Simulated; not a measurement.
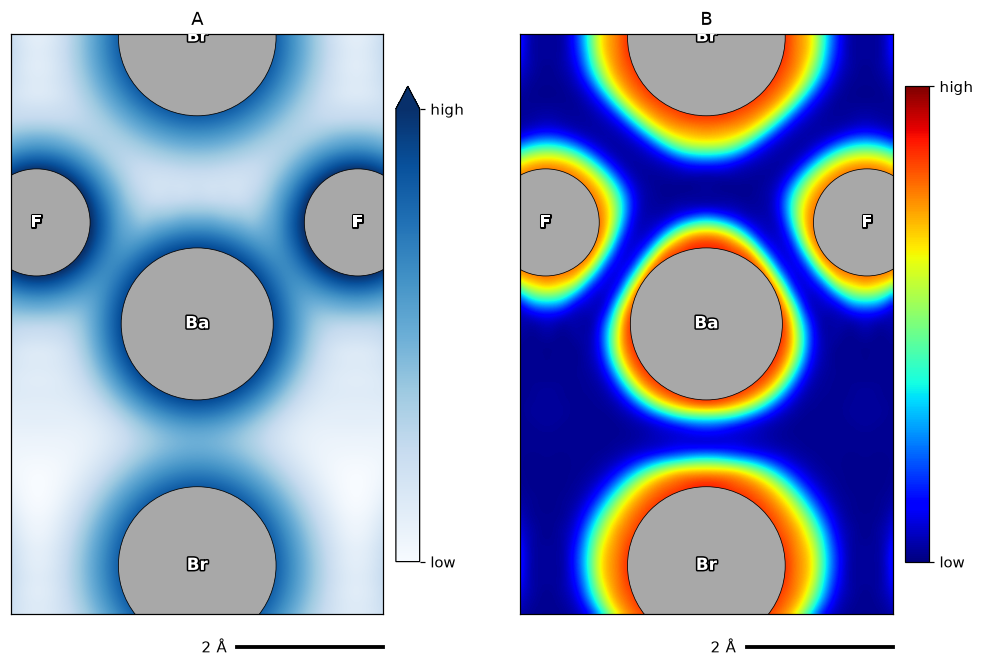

BaBrF: 2 fields on the (010) plane of the conventional cell, with unlabelled colour scales. Grey discs cover the atomic cores.

Space group P4/nmm.

These are results of an electronic-structure code, Kohn-Sham DFT of a periodic cell, LDA, built-in PAW, not measurements.

### Which field does each panel show? The fields are: electron localisation function and valence pseudo-density.

Panel A: valence pseudo-density. Panel B: electron localisation function. From the grid: Ba–F (2.60 Å): the density is about 0.28 e/Å³ at the midpoint, with its minimum of 0.24 e/Å³ about 1.4 Å from Ba; the ELF is about 0.20 at the midpoint; a closed-shell, largely ionic contact. Ba–Br (3.31 Å): ρ at the midpoint is about 0.13 e/Å³; the ELF is about 0.10 at the midpoint (a closed-shell, largely ionic contact).

The LDA cell relaxation behind this (6 atoms in its input) needed 43 s of wall time on 2 threads of Arm Neoverse V1, with a peak memory of 0.46 GiB. The host was shared, and the program was a development build.
